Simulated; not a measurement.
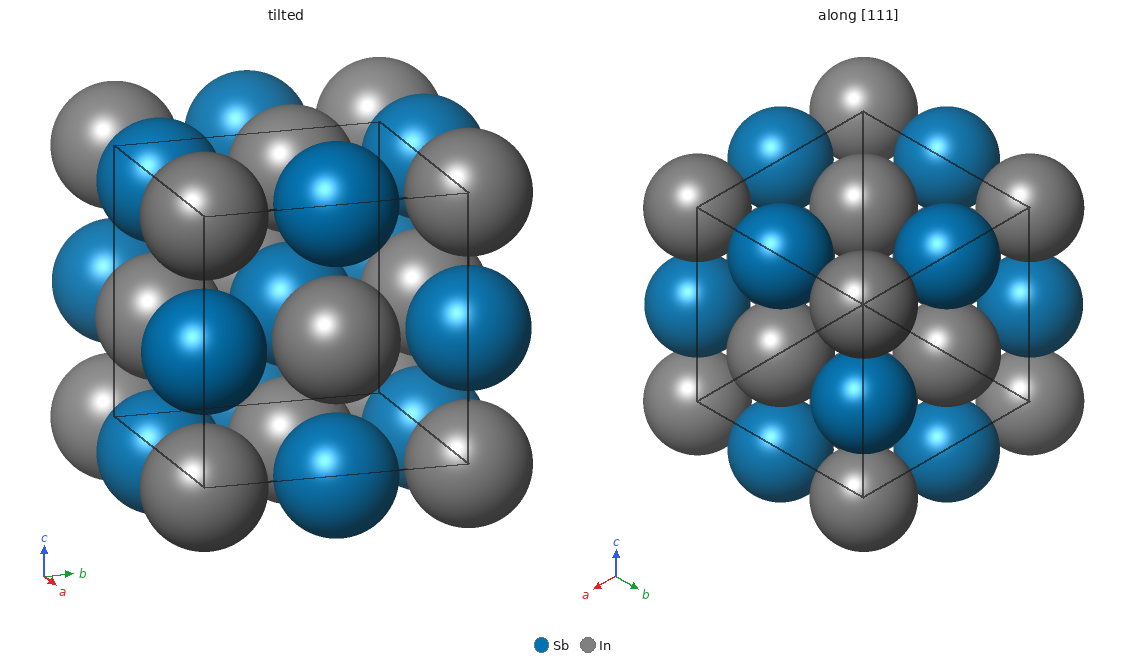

Space-filling drawing of the structure, looking slightly off an axis and along [111]. The parallelepiped is the drawn cell (a repeat of the simulation cell). Cell: a = 6.147 Å, b = 6.147 Å, c = 6.208 Å, α = 90.00°, β = 90.00°, γ = 90.00°.

It has the composition InSb. Strictly the space group is I4/mmm (No. 139, within 0.01 Å). It is a distorted form of a face-centred cubic structure, space group Fm-3m (No. 225) within 0.25 Å: rock salt (NaCl type). With Z = 4, the cell contains 4 In, 4 Sb. The Sb atoms are each bonded to six In in an octahedral arrangement at about 3.1 Å. Each In atom has six Sb in an octahedral arrangement at about 3.1 Å around it.

Starting structure: a structure listed in the Materials Project. The cell was then strained or its atoms displaced on purpose. It was the input of a calculation with the program.

At this level of theory the cell isn't at rest (stretched, at -4 GPa), so its distances can differ from those at equilibrium, the more so the softer the solid.

Cost: the LDA single point behind this (2 atoms in its input) needed 13 s (wall time) on one thread (processor not recorded). The program was a development build.
